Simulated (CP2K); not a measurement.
**InPd: 6 runs along one coordinate**

System: InPd (Pm-3m, 2 atoms in the cell).
Method: Kohn-Sham DFT of a periodic cell, PBEsol, GTH-PBE with UZH-TZVP basis, no spin polarisation (CP2K 2026.2).

The 6 runs differ only in the geometry, by an even scaling of the cell at fixed fractional positions. The structure derives from a Materials Project entry.

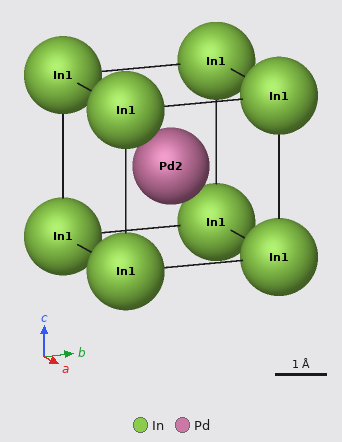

Figure 1. The structure of run 4 (spheres-only view of the cell of the calculation, seen slightly off an axis; atoms are numbered from 1 in the order of the input). An atom can appear more than once, as a periodic image.

**Input of run 4**
```
&GLOBAL
  PROJECT inpd_eos
  RUN_TYPE ENERGY_FORCE
  PRINT_LEVEL LOW
&END GLOBAL
&FORCE_EVAL
  METHOD QS
  STRESS_TENSOR ANALYTICAL
  &DFT
    BASIS_SET_FILE_NAME BASIS_MOLOPT_UZH
    POTENTIAL_FILE_NAME POTENTIAL_UZH
    WFN_RESTART_FILE_NAME previous-RESTART.kp
    &MGRID
      CUTOFF 500
      REL_CUTOFF 60
      NGRIDS 4
    &END MGRID
    &QS
      METHOD GPW
      EPS_DEFAULT 1.0E-10
    &END QS
    &KPOINTS
      SCHEME MONKHORST-PACK 8 8 8
      GAMMA_CENTERED T
      SYMMETRY T
      SYMMETRY_BACKEND SPGLIB
    &END KPOINTS
    &SCF
      SCF_GUESS RESTART
      EPS_SCF 1.0E-6
      MAX_SCF 100
      ADDED_MOS 13
      CHOLESKY OFF
      EPS_EIGVAL 1.0E-7
      &DIAGONALIZATION ON
        ALGORITHM STANDARD
      &END DIAGONALIZATION
      &MIXING ON
        METHOD BROYDEN_MIXING
        ALPHA 0.4
        BETA 1.5
        NBUFFER 8
      &END MIXING
      &SMEAR ON
        METHOD FERMI_DIRAC
        ELECTRONIC_TEMPERATURE 580.23
      &END SMEAR
    &END SCF
    &XC
      &XC_FUNCTIONAL
        &GGA_X_PBE_SOL
        &END GGA_X_PBE_SOL
        &GGA_C_PBE_SOL
        &END GGA_C_PBE_SOL
      &END XC_FUNCTIONAL
    &END XC
    &PRINT
      &KPOINTS ON
      &END KPOINTS
      &MULLIKEN ON
      &END MULLIKEN
      &MO ON
        ENERGIES T
        OCCUPATION_NUMBERS T
        &EACH
          QS_SCF 0
        &END EACH
        ADD_LAST NUMERIC
      &END MO
    &END PRINT
  &END DFT
  &SUBSYS
    &CELL
      ABC 3.2935535226 3.2935535226 3.2935535226
      ALPHA_BETA_GAMMA 90.0000000000 90.0000000000 90.0000000000
      PERIODIC XYZ
    &END CELL
    &COORD
      SCALED
      In  0.0000000000 0.0000000000 0.0000000000
      Pd  0.5000000000 0.5000000000 0.5000000000
    &END COORD
    &KIND In
      BASIS_SET TZVP-MOLOPT-PBE-GTH-q13
      POTENTIAL GTH-PBE-q13
    &END KIND
    &KIND Pd
      BASIS_SET TZVP-MOLOPT-PBE-GTH-q18
      POTENTIAL GTH-PBE-q18
    &END KIND
    &PRINT
      &ATOMIC_COORDINATES ON
      &END ATOMIC_COORDINATES
      &CELL ON
      &END CELL
    &END PRINT
  &END SUBSYS
  &PRINT
    &FORCES ON
    &END FORCES
    &STRESS_TENSOR ON
    &END STRESS_TENSOR
  &END PRINT
&END FORCE_EVAL
```

Command:
```bash
OMP_NUM_THREADS=1 cp2k.psmp -i inpd_eos.inp -o inpd_eos.out
```

Lattice vectors (Å) and fractional positions of run 4:
```
   3.293554    0.000000    0.000000
   0.000000    3.293554    0.000000
   0.000000    0.000000    3.293554
In  0.000000  0.000000  0.000000
Pd  0.500000  0.500000  0.500000
```

Run 3 differs from it as follows:
```diff
-      ABC 3.2935535226 3.2935535226 3.2935535226
+      ABC 3.2499251601 3.2499251601 3.2499251601
```

**Results, with one run withheld**

| run | volume per atom (Å³) | free energy per atom, from the lowest run given (meV) | pressure (GPa) |
| --- | --- | --- | --- |
| 1 | 16.462 | 15.27 | 8.26 |
| 2 | 16.813 | 1.24 | 4.65 |
| 3 | 17.163 | ? | ? |
| 4 | 17.863 | 0.00 | −3.74 |
| 5 | 18.214 | 10.57 | −5.88 |
| 6 | 18.564 | 25.47 | −7.70 |

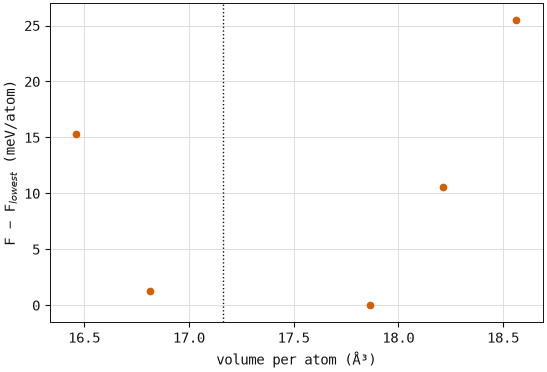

Figure 2. Free energy per atom of the runs given; the dotted line marks run 3.

What should run 3 give?

A cubic polynomial in V^(−2/3) (the Birch–Murnaghan form), fitted to the 5 runs given, misses them by at most 0.01 meV per atom. With x = V^(−2/3) − 0.14807 Å⁻², it reads F = −5.1902 − 1740.1 x + 7.3659e+05 x² + 3.5854e+06 x³ (meV per atom). At run 3 it gives −5.38 meV per atom, and the run itself gives −5.40. The slope of the fit gives a pressure −dF/dV of 1.48 GPa there, and the run prints 1.49 GPa. The fit has its minimum at 17.345 Å³ per atom, where V d²F/dV² gives 137 GPa: the bulk modulus at this level, since symmetry fixes the shape and the positions.

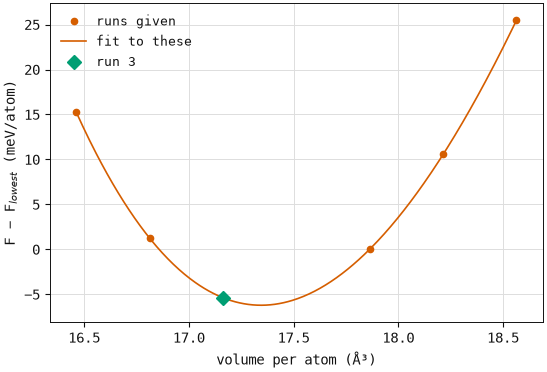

Figure 3. The fit and the withheld run.

**Some lines of the output (run 3)**
```
[...]
 CELL| Volume [angstrom^3]:                                            34.325754
 CELL_REF| Volume [angstrom^3]:                                        34.325754
                        Smear method:                                FERMI_DIRAC
  Step     Update method      Time    Convergence         Total energy    Change
  Fermi energy:                                                 0.45379710179842
  Total energy:                                              -182.78275881552725
  Total energy (extrapolated to T->0):                       -182.78257113758866
 MO| E(Fermi):            0.453797 a.u.         12.348447 eV
```

Run times: 6 timed runs behind this (PBEsol single point; inputs of 2 atoms) needed 81 s to 2 min of wall time each (median 89 s), on one thread of Arm Neoverse V2. The hosts were shared with other jobs, which can slow a run.
